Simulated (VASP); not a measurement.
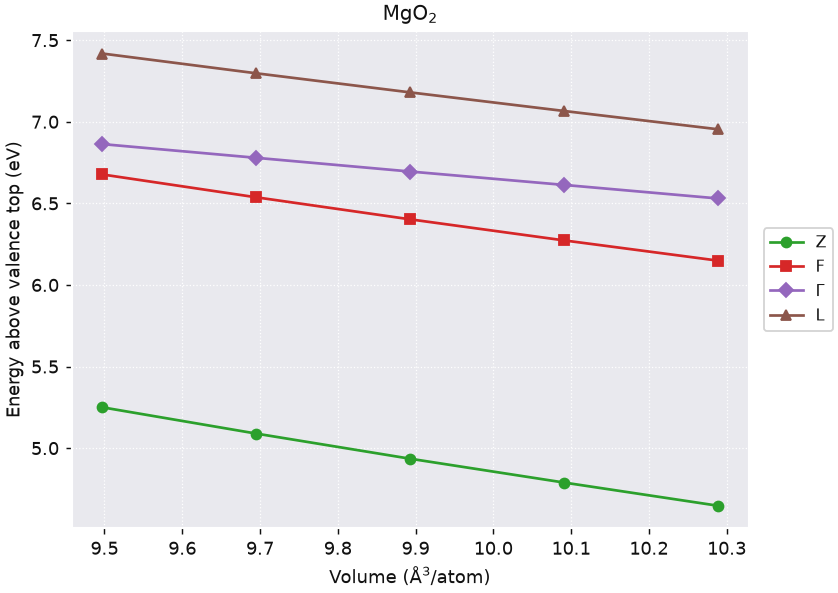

Lowest conduction level at each named k point, counted from the valence-band top at Z. In reduced coordinates of the cell that was run, Z is (0.5, 0.5, 0.5), F is (0.5, 0.5, 0) and L is (0.5, 0, 0).

System: MgO2, space group R-3m (No. 166), 3 atoms in the primitive cell. The cell is scaled at fixed shape and fractional positions. At 9.89 Å³/atom, a = 3.151 Å, c = 10.355 Å (hexagonal axes). Level of theory: HSE06, VASP PAW PBE potentials, release 64 (Mg, O), no spin polarisation, no spin-orbit coupling, 6×6×6 k mesh, 520 eV cutoff; code VASP 6.6.1.

Q: How does each level move from 9.50 Å³/atom to 10.29 Å³/atom?

A: Z falls by 0.60 eV, F falls by 0.53 eV, Γ falls by 0.33 eV and L falls by 0.47 eV.

Q: What are the deformation potentials dE/d ln V?

A: Straight lines against ln V have slopes of −7.5 eV at Z, −6.6 eV at F, −4.2 eV at Γ and −5.8 eV at L.

Q: Which of these conduction levels is lowest, and does that change?

A: The lowest is the one at Z, over the whole range, so among these points the gap stays direct.

The values:
| volume | Z (eV) | F (eV) | Γ (eV) | L (eV) |
| --- | --- | --- | --- | --- |
| 9.50 Å³/atom | 5.25 | 6.68 | 6.86 | 7.42 |
| 9.70 Å³/atom | 5.09 | 6.54 | 6.78 | 7.30 |
| 9.89 Å³/atom | 4.93 | 6.40 | 6.69 | 7.18 |
| 10.09 Å³/atom | 4.79 | 6.27 | 6.61 | 7.07 |
| 10.29 Å³/atom | 4.65 | 6.15 | 6.53 | 6.95 |

The PAW data sets were made with another functional. The cell comes from a database of computed structures, and whether it is the stable form of this composition wasn't checked. The k mesh is thin for exact exchange.

Run times: 5 timed runs behind this (HSE06 equation of state; inputs of 3 atoms) took 96 to 99 s of wall time each (median 97 s), on 4 MPI ranks of Intel Xeon 6975P-C (Granite Rapids). Launch command: `mpirun -np 4 vasp_std > vasp.out`. The hosts were shared, so the times are rough.
